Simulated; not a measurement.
```
CELL_PARAMETERS angstrom
5.04591 0.00000 0.00000
0.00000 5.04591 0.00000
0.00000 0.00000 14.63367
ATOMIC_POSITIONS crystal
Zn 0.80198 0.80198 0.50000
Zn 0.69802 0.30198 0.75000
Zn 0.30198 0.69802 0.25000
Zn 0.19802 0.19802 0.00000
P 0.92388 0.31983 0.29905
P 0.07612 0.68017 0.79905
P 0.31983 0.92388 0.70095
P 0.81983 0.57612 0.04905
P 0.09846 0.98784 0.37482
P 0.51216 0.59846 0.62482
P 0.48784 0.40155 0.12482
P 0.59846 0.51216 0.37519
P 0.40155 0.48784 0.87519
P 0.90155 0.01216 0.87482
P 0.98784 0.09846 0.62519
P 0.01216 0.90155 0.12518
P 0.68017 0.07612 0.20095
P 0.42388 0.18017 0.45095
P 0.57612 0.81983 0.95095
P 0.18017 0.42388 0.54905
```

Space group P4_12_12. The cell comes from a database of computed structures, not from a measurement.

Theory: DFT r2SCAN, scalar-relativistic, plane waves, PAW.

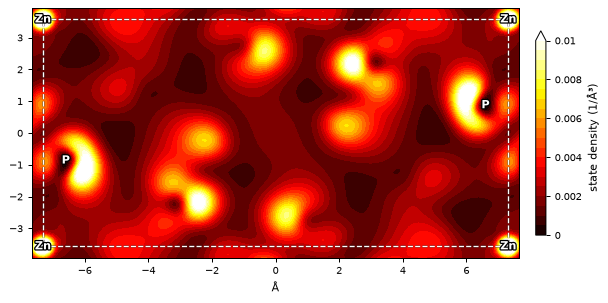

ZnP₄. Density of the Kohn–Sham states from +1.2 to +1.8 eV about the valence-band maximum (the bottom of the conduction band), scaled to one electron a cell: a map on the (110) plane of the conventional cell.

Core electrons are frozen (PAW), so the fields are smoothed inside the atomic spheres.

> Which atoms and orbitals make up these states?

Projected on a minimal set of atomic orbitals (Löwdin), they are P 3p (80 %) and P 3s (15 %).
In space (atomic cells sized by Bader volumes) the density divides as P about 90 % and Zn about 10 %.

Run time: 2.9 min on 4 threads of Arm Neoverse N1 (shared host), peak memory 2.5 GiB.
